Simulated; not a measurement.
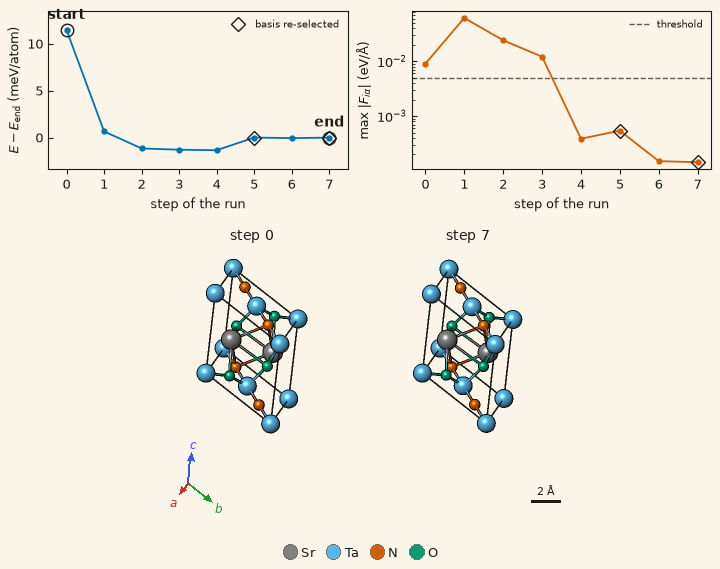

First and last geometry of a relaxation of solid SrTaNO2 (set up in I4/mcm), with the history of the run. The picture is a ball-and-stick view of the cell of the calculation, seen slightly off an axis.

Method: DFT PBEsol, scalar-relativistic, plane waves, PAW.

The input:
```yaml
crystal:
  lattice:
    - [-2.838246, 2.838246, 4.1263]
    - [2.838246, -2.838246, 4.1263]
    - [2.838246, 2.838246, -4.1263]
  atoms:
    - { symbol: Sr, position: [0.75, 0.25, 0.5] }
    - { symbol: Sr, position: [0.25, 0.75, 0.5] }
    - { symbol: Ta, position: [0.5, 0.5, 0.0] }
    - { symbol: Ta, position: [0.0, 0.0, 0.0] }
    - { symbol: "N", position: [0.75, 0.75, 0.0] }
    - { symbol: "N", position: [0.25, 0.25, 0.0] }
    - { symbol: O, position: [0.7945725, 0.2945725, 0.089145] }
    - { symbol: O, position: [0.2945725, 0.2054275, 0.5] }
    - { symbol: O, position: [0.2054275, 0.7054275, 0.910855] }
    - { symbol: O, position: [0.7054275, 0.7945725, 0.5] }
basis:
  ecutwfc: 420
kpoints:
  mp_grid: { grid: [8, 8, 8] }
hamiltonian:
  xc: pbesol
scf:
  occupations: { method: gaussian, width: 0.02 }
output:
  forces: true
  stress: true
  eigenvalues: true
relax:
  adjacent_minimum: "off"
  f_tol: 0.005
  max_steps: 80
  cell: { stress_tol: 0.05 }
```

Launched with:
```bash
dft run input.yaml --threads 2 --pin off --max-ram 5120MiB --backend cpu --events-out ev --progress --plain --runs-dir out
```

Read the history and describe the run.

It converged. The largest moves relative to the cell, 0.058 Å, are those of O7, O8, O9 and O10. O10 goes along [−1 1 0]. Sr and N and Ta stay in place. The volume changes by −3.9 %, with a = b = c 5.757 → 5.690 Å (−1.2 %), α 120.9° → 121.2°, β 120.9° → 121.2°, γ 88.4° → 87.9°. Near-neighbour distances that change, for instance: Sr1–O10 2.641 → 2.578 Å, Sr1–Ta3 3.509 → 3.463 Å, Sr1–N5 2.838 → 2.793 Å, Ta3–O10 2.039 → 2.017 Å. Among the angles between lasting bonds that change: Ta3–O10–Ta4 159.8° → 156.5°, Sr1–O10–Sr2 102.7° → 105.2°. The space group stays I4/mcm (No. 140). The energy falls by 11.5 meV per atom in 5 accepted moves (7 points after the start). The largest force component goes from 0.009 to 0.00014 eV/Å. Pressure: −6.73 GPa at the start and 0.00 GPa at the end. The SCF was repeated twice at an unchanged geometry on a basis and grid sized afresh for the cell, which shifted the energy by 1.4 meV per atom at most.

Cost: the PBEsol cell relaxation behind this (10 atoms in its input) took 89 s of wall time on 2 threads of Arm Neoverse V2, with a peak memory of 0.61 GiB. The host was shared, so the time is rough. The program was a development build.
